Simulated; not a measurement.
## Geometry relaxation of SiO$_{2}$ (part 2 of 2)

The same run, continued: SiO$_{2}$ (P4₂/mnm, 6 atoms in the cell); DFT, LDA, plane waves, PAW, no spin polarisation; cutoff 420 eV, 4×4×7 k-mesh, Fermi–Dirac smearing. The structure derives from an entry of the Crystallography Open Database. Some settings of this run were made unusual or wrong on purpose.

Geometry of the input (Å; fractional positions):
```
4.1893  0.0000  0.0000
0.0000  4.1893  0.0000
0.0000  0.0000  2.6702
Si 0.0000  0.0000  0.0000
Si 0.5000  0.5000  0.5000
O  0.3059  0.3059  0.0000
O  0.1941  0.8059  0.5000
O  0.6941  0.6941  0.0000
O  0.8059  0.1941  0.5000
```

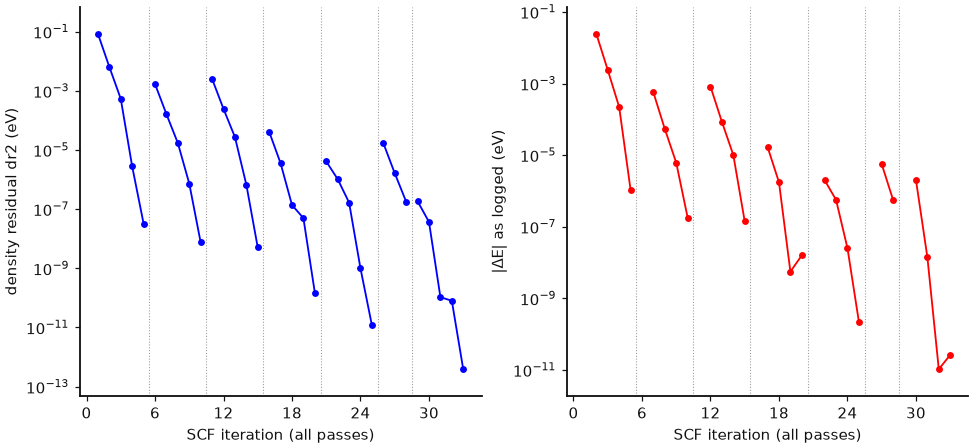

Figure 1. Convergence of the self-consistent field: density residual dr2 and size of the energy change against the SCF iteration. The dotted lines part the SCF passes of the relaxation: geometry steps, rejected trials and re-solves on a re-selected basis. The 7 passes take 3 to 5 iterations each, 33 in all.

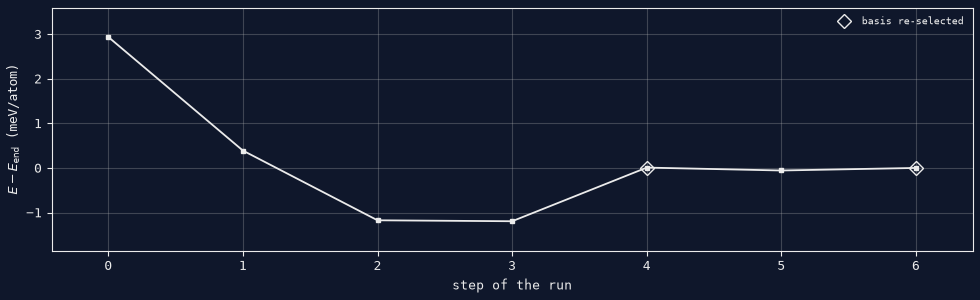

Figure 2. Progress of the relaxation, step by step (the first geometry is step 0 here and step 1 in the log).

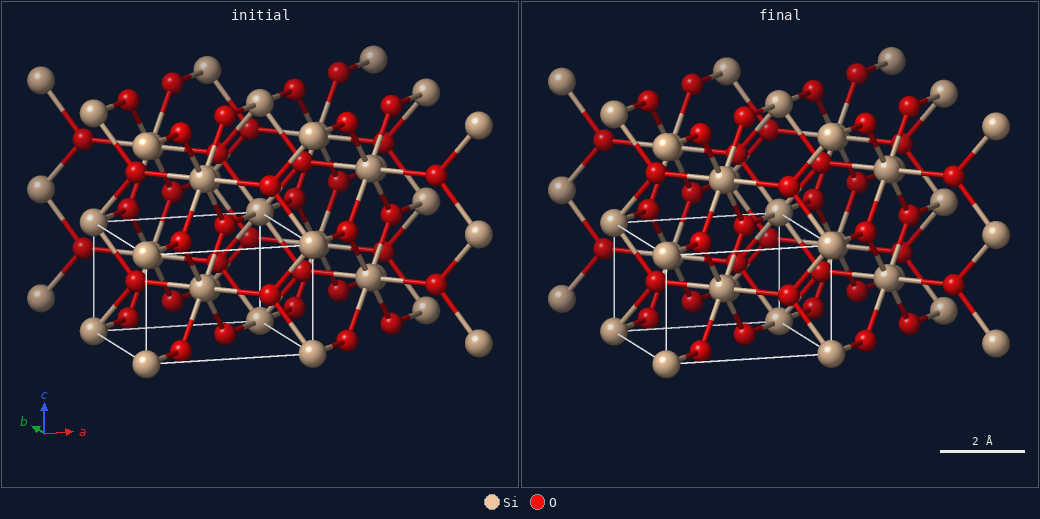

Figure 3. Before (left) and after (right) the relaxation, at one scale (ball-and-stick view of the cell of the calculation, repeated 2 × 2 × 2, seen slightly off an axis). The atoms keep their places relative to the cell (all moves are under 0.005 Å). The drawn cell changes as follows: a = b 4.189 → 4.155 Å (−0.8 %), c 2.670 → 2.661 Å (−0.3 %); the volume changes by −2.0 %. Distances before and after: Si1–O3 1.812 → 1.796 Å, Si1–O4 1.762 → 1.754 Å. The space group stays P4_2/mnm (No. 136). The energy falls by 3.0 meV per atom in 4 geometry steps. The largest force component goes from 0.07 to 0.00021 eV/Å. The pressure goes from −6.01 to −0.01 GPa. The energy change given includes the shifts at the re-selections in mid-walk, which come without any move. A last SCF at the same geometry on a re-selected plane-wave basis shifts the energy by +0.1 meV per atom. (Atoms are counted from 1 in the order of the input.)

```
basis re-selected at this cell: Δ(F+E_penalty+E_count) = +3.440e-4 eV, ΔP = -0.004 GPa vs the last step (what re-selecting the basis moved, of the pressure what is left beyond the Pulay correction that the steps carried, after the strain that the cell walked since its last selection, with what the two solves' SCF thresholds leave and, on support functions, any second-order correction that the steps lacked; it is no measure of the basis error at this ecutwfc). This SCF's stress stands 1.30e-2 GPa from its target on what of the cell is left free (relax.cell.stress_tol is 5.00e-2 GPa) and its largest allowed force component is 2.15e-4 eV/Å (relax.f_tol is 1.00e-2 eV/Å): within both
SCF converged after 5 iterations
Free energy (F): -3445.423582 eV
Harris-Foulkes:  -3445.423582 eV  (|F-HF|=0.00e0)
Internal energy: -3445.423582 eV  (E = F + TS)
E sigma→0 (E₀):  -3445.423582 eV
Fermi energy:    13.430260 eV
--- Per-component energies (eV) ---
  E_band       = 62.868920
  E_kinetic    = 812.643456
  E_local      = -1209.590337  (includes V_loc(G=0)·N_el)
  E_nonlocal   = 246.860877
  E_hartree    = 424.432372
  E_xc         = -407.026325
  E_vxc        = -477.424748  (∫ρ·V_xc dr)
  E_paw        = -1565.420694  (= ΣΔE_a)
  E_vpaw       = -158.495348  (= ΣTr[D̂ρ^β])
  E_aug_tail   = 0.010284  (compensation charges beyond the density's cutoff)
  E_ewald      = -1747.889563
  E_core_change = 0.556347  (= ΣΔE_core)
  E_smearing   = -0.000000  (= −TS)
  E_closure    = 0.000000  (closes the sum)
  Σ components = -3445.423582   (vs F -3445.423582, Δ=0.00e0)
--- Forces (eV/Å), atoms counted from 1 ---
  atom   1  Si     0.00000000    -0.00000000     0.00000000
  atom   2  Si     0.00000000    -0.00000000     0.00000000
  atom   3  O      0.00021480     0.00021480     0.00000000
  atom   4  O     -0.00021480     0.00021480     0.00000000
  atom   5  O     -0.00021480    -0.00021480     0.00000000
  atom   6  O      0.00021480    -0.00021480     0.00000000
  max |Σ_I F_I| component: 4.34e-19 eV/Å
--- Stress (GPa, compression-positive) ---
       -0.010691       0.000000       0.000000
        0.000000      -0.010691       0.000000
        0.000000       0.000000      -0.013042
  P = ⅓ Tr σ = -0.0115 GPa (-0.115 kbar)
--- Band table (eV; the first three rows and the last of 24) ---
  k-point 0: bands = ["-12.0307", "-8.2204", "-8.2204", "-7.9506", "-0.5030", "3.9444", "3.9444", "4.0079", "4.9733", "5.3034", "7.2956", "7.2956", "7.9618", "9.6097", "9.6097", "10.5167", "16.3250", "16.9802", "18.9126", "18.9126", "21.2884", "21.9988"]
  k-point 1: bands = ["-11.7521", "-8.0776", "-8.0776", "-7.9244", "-0.4108", "4.1729", "4.1729", "4.2688", "4.3118", "4.8917", "6.4112", "6.4112", "7.0958", "9.4012", "9.4012", "10.2518", "17.1954", "18.3968", "20.0500", "20.0500", "20.5195", "22.9610"]
  k-point 2: bands = ["-10.9615", "-8.0417", "-7.7282", "-7.7282", "-0.2178", "3.4426", "3.4457", "4.6771", "4.6771", "4.8906", "4.8906", "5.1876", "5.7940", "8.7596", "8.7596", "9.4081", "18.2791", "20.6632", "20.7466", "22.2211", "22.2211", "24.2220"]
  k-point 23: bands = ["-8.9229", "-8.9229", "-7.6820", "-7.6820", "-0.2812", "-0.2812", "2.2733", "2.2733", "5.8597", "5.8597", "5.9026", "5.9026", "8.7432", "8.7432", "8.8737", "8.8737", "17.8262", "17.8262", "21.4464", "21.4464", "22.1300", "22.1300"]
--- Relaxed structure (5 steps of the walk, 5 accepted, 2 SCFs on fresh bases) ---
  F+E_penalty+E_count = -3445.42358168 eV   max|allowed force component| = 2.148e-4 eV/Å   (the final SCF, on the basis selected at the relaxed cell)
  cell:  # Å, volume = 45.9458 Å³
    - [4.154935405304193, 2.3428008293927712e-34, 0.0]
    - [6.818599428829707e-34, 4.154935405304193, 0.0]
    - [0.0, 0.0, 2.6614451439160813]
  atoms:
    - { symbol: Si, position: [2.5880342480734358e-20, 1.2940171240367191e-20, 0.0] }
    - { symbol: Si, position: [0.5000000000000001, 0.5000000000000001, 0.5] }
    - { symbol: O, position: [0.30558010078947084, 0.30558010078947084, 0.0] }
    - { symbol: O, position: [0.19441989921052927, 0.8055801007894706, 0.5] }
    - { symbol: O, position: [0.6944198992105293, 0.6944198992105293, 0.0] }
    - { symbol: O, position: [0.8055801007894706, 0.19441989921052927, 0.5] }
```

Trajectory as extended XYZ (Å, eV, eV/Å), 7 frames, from step=1 to step=7
```
6
Lattice="4.1893 0.0000 0.0000 0.0000 4.1893 0.0000 0.0000 0.0000 2.6702" Properties=species:S:1:pos:R:3:forces:R:3 step=1 energy=-3445.40597 pressure_GPa=-6.01
Si    0.0000    0.0000    0.0000    0.0000   0.0000   0.0000
Si    2.0946    2.0946    1.3351    0.0000   0.0000   0.0000
O     1.2815    1.2815    0.0000    0.0699   0.0699   0.0000
O     0.8131    3.3761    1.3351   -0.0699   0.0699   0.0000
O     2.9078    2.9078    0.0000   -0.0699  -0.0699   0.0000
O     3.3761    0.8131    1.3351    0.0699  -0.0699   0.0000
6
Lattice="4.1739 0.0000 0.0000 0.0000 4.1739 0.0000 0.0000 0.0000 2.6675" Properties=species:S:1:pos:R:3:forces:R:3 step=2 energy=-3445.42125 pressure_GPa=-3.30
Si    0.0000    0.0000    0.0000    0.0000   0.0000   0.0000
Si    2.0869    2.0869    1.3338    0.0000   0.0000   0.0000
O     1.2773    1.2773    0.0000    0.0022   0.0022   0.0000
O     0.8096    3.3643    1.3338   -0.0022   0.0022   0.0000
O     2.8966    2.8966    0.0000   -0.0022  -0.0022   0.0000
O     3.3643    0.8096    1.3338    0.0022  -0.0022   0.0000
6
Lattice="4.1568 0.0000 0.0000 0.0000 4.1568 0.0000 0.0000 0.0000 2.6617" Properties=species:S:1:pos:R:3:forces:R:3 step=3 energy=-3445.43062 pressure_GPa=0.06
Si    0.0000    0.0000    0.0000    0.0000   0.0000   0.0000
Si    2.0784    2.0784    1.3308    0.0000   0.0000   0.0000
O     1.2711    1.2711    0.0000   -0.0232  -0.0232   0.0000
O     0.8073    3.3495    1.3308    0.0232  -0.0232   0.0000
O     2.8857    2.8857    0.0000    0.0232   0.0232   0.0000
O     3.3495    0.8073    1.3308   -0.0232   0.0232   0.0000
6
Lattice="4.1563 0.0000 0.0000 0.0000 4.1563 0.0000 0.0000 0.0000 2.6620" Properties=species:S:1:pos:R:3:forces:R:3 step=4 energy=-3445.43075 pressure_GPa=-0.00
Si    0.0000    0.0000    0.0000    0.0000   0.0000   0.0000
Si    2.0781    2.0781    1.3310    0.0000   0.0000   0.0000
O     1.2701    1.2701    0.0000    0.0019   0.0019   0.0000
O     0.8080    3.3483    1.3310   -0.0019   0.0019   0.0000
O     2.8861    2.8861    0.0000   -0.0019  -0.0019   0.0000
O     3.3483    0.8080    1.3310    0.0019  -0.0019   0.0000
6
Lattice="4.1563 0.0000 0.0000 0.0000 4.1563 0.0000 0.0000 0.0000 2.6620" Properties=species:S:1:pos:R:3:forces:R:3 step=5 energy=-3445.42353 pressure_GPa=-0.28
Si    0.0000    0.0000    0.0000    0.0000   0.0000   0.0000
Si    2.0781    2.0781    1.3310    0.0000   0.0000   0.0000
O     1.2701    1.2701    0.0000    0.0020   0.0020   0.0000
O     0.8080    3.3483    1.3310   -0.0020   0.0020   0.0000
O     2.8861    2.8861    0.0000   -0.0020  -0.0020   0.0000
O     3.3483    0.8080    1.3310    0.0020  -0.0020   0.0000
6
Lattice="4.1549 0.0000 0.0000 0.0000 4.1549 0.0000 0.0000 0.0000 2.6614" Properties=species:S:1:pos:R:3:forces:R:3 step=6 energy=-3445.42393 pressure_GPa=-0.01
Si    0.0000    0.0000    0.0000    0.0000   0.0000   0.0000
Si    2.0775    2.0775    1.3307    0.0000   0.0000   0.0000
O     1.2697    1.2697    0.0000    0.0002   0.0002   0.0000
O     0.8078    3.3471    1.3307   -0.0002   0.0002   0.0000
O     2.8853    2.8853    0.0000   -0.0002  -0.0002   0.0000
O     3.3471    0.8078    1.3307    0.0002  -0.0002   0.0000
6
Lattice="4.1549 0.0000 0.0000 0.0000 4.1549 0.0000 0.0000 0.0000 2.6614" Properties=species:S:1:pos:R:3:forces:R:3 step=7 energy=-3445.42358 pressure_GPa=-0.01
Si    0.0000    0.0000    0.0000    0.0000   0.0000   0.0000
Si    2.0775    2.0775    1.3307    0.0000   0.0000   0.0000
O     1.2697    1.2697    0.0000    0.0002   0.0002   0.0000
O     0.8078    3.3471    1.3307   -0.0002   0.0002   0.0000
O     2.8853    2.8853    0.0000   -0.0002  -0.0002   0.0000
O     3.3471    0.8078    1.3307    0.0002  -0.0002   0.0000
```

Outcome

| quantity | value |
| --- | --- |
| outcome | converged |
| space group (tolerance 0.01 Å) | P4₂/mnm (136) |
| electrons treated | 32 |
| free energy | −3445.4236 eV |
| Fermi energy | 13.430 eV |
| gap on the k-point mesh | 5.81 eV |
| pressure | −0.01 GPa |
| final volume | 45.95 Å³ |
| largest force (length of the vector) at the end | under 0.001 eV/Å |
| final cell | a = 4.155 Å, b = 4.155 Å, c = 2.661 Å, α = 90.00°, β = 90.00°, γ = 90.00° |
| wall time | 10 s |
| peak memory | 0.35 GiB |

Notes

A setting was made wrong on purpose: too few SCF iterations. It did no harm here: the run converged, and such a setting steers only the path.

Hardware: one thread of AMD EPYC 7R43 (Zen 3). The host was shared with other jobs. The program was a development build.
